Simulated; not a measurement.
```yaml
crystal:
  lattice:
    - [-5.95979, 5.95979, 5.95979]
    - [5.95979, -5.95979, 5.95979]
    - [5.95979, 5.95979, -5.95979]
  atoms:
    - { symbol: In, position: [0.52505, 0.50000, 0.00000] }
    - { symbol: In, position: [0.50223, 0.75223, 0.75237] }
    - { symbol: In, position: [0.49763, 0.99986, 0.49986] }
    - { symbol: In, position: [0.75014, 0.24777, 0.00000] }
    - { symbol: In, position: [0.50223, 0.25237, 0.25223] }
    - { symbol: In, position: [0.75014, 0.50000, 0.74777] }
    - { symbol: In, position: [0.74986, 0.74763, 0.49986] }
    - { symbol: In, position: [0.99777, 0.00014, 0.00000] }
    - { symbol: In, position: [0.74986, 0.99986, 0.24763] }
    - { symbol: In, position: [0.97495, 0.22495, 0.72495] }
    - { symbol: In, position: [0.99777, 0.50000, 0.50014] }
    - { symbol: In, position: [0.25000, 0.77505, 0.00000] }
    - { symbol: In, position: [0.00237, 0.75223, 0.25223] }
    - { symbol: In, position: [0.25000, 0.00014, 0.74777] }
    - { symbol: In, position: [0.25000, 0.24777, 0.50014] }
    - { symbol: In, position: [0.25000, 0.50000, 0.27505] }
    - { symbol: P, position: [0.25000, 0.74870, 0.74634] }
    - { symbol: P, position: [0.25000, 0.00000, 0.50000] }
    - { symbol: P, position: [0.49870, 0.24634, 0.00000] }
    - { symbol: P, position: [0.25000, 0.24634, 0.24870] }
    - { symbol: P, position: [0.49870, 0.50000, 0.74634] }
    - { symbol: P, position: [0.50366, 0.75366, 0.50236] }
    - { symbol: P, position: [0.75000, 0.00000, 0.00000] }
    - { symbol: P, position: [0.50366, 0.00236, 0.25366] }
    - { symbol: P, position: [0.74764, 0.25130, 0.75130] }
    - { symbol: P, position: [0.75000, 0.50000, 0.50000] }
    - { symbol: P, position: [0.99634, 0.74870, 0.00000] }
    - { symbol: P, position: [0.75236, 0.75366, 0.25366] }
    - { symbol: P, position: [0.00130, 0.99764, 0.75130] }
    - { symbol: P, position: [0.00130, 0.25130, 0.49764] }
    - { symbol: P, position: [0.99634, 0.50000, 0.24870] }
```

Spin-polarised.

Method: DFT PBE, scalar-relativistic, plane waves, PAW.

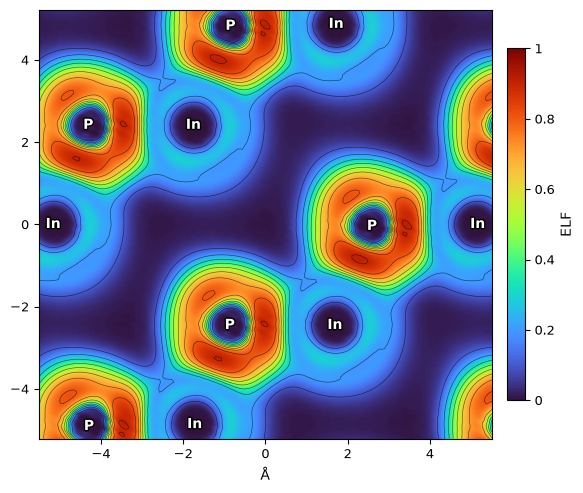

In₁₆P₁₅ (cell charge +2, with a compensating background) (cell with a defect). Electron localisation function on the (101̄) plane of the calculation cell.

In a PAW calculation such maps are meaningful between the atoms, not at the nuclei.

Describe what can be read from this map.

- The section cuts through In and P sites.
- In–P (2.56 Å): the ELF peaks at about 0.90 in the valence shell of P, 0.9 Å from its nucleus, and is about 0.55 at the midpoint.
- In–P (2.57 Å): the ELF peaks at about 0.90 in the valence shell of P, 0.8 Å from its nucleus, and is about 0.55 at the midpoint.

A run of the PBE relaxation behind this (31 atoms in its input) needed 92 s of wall time on 4 threads of Arm Neoverse V1, with a peak memory of 2.8 GiB. Command: `dft run input.yaml --threads 4 --pin off --max-ram 6144MiB --backend cpu --events-out ev --progress --plain --runs-dir out`. The host was shared, so the time is rough. The program was a development build.
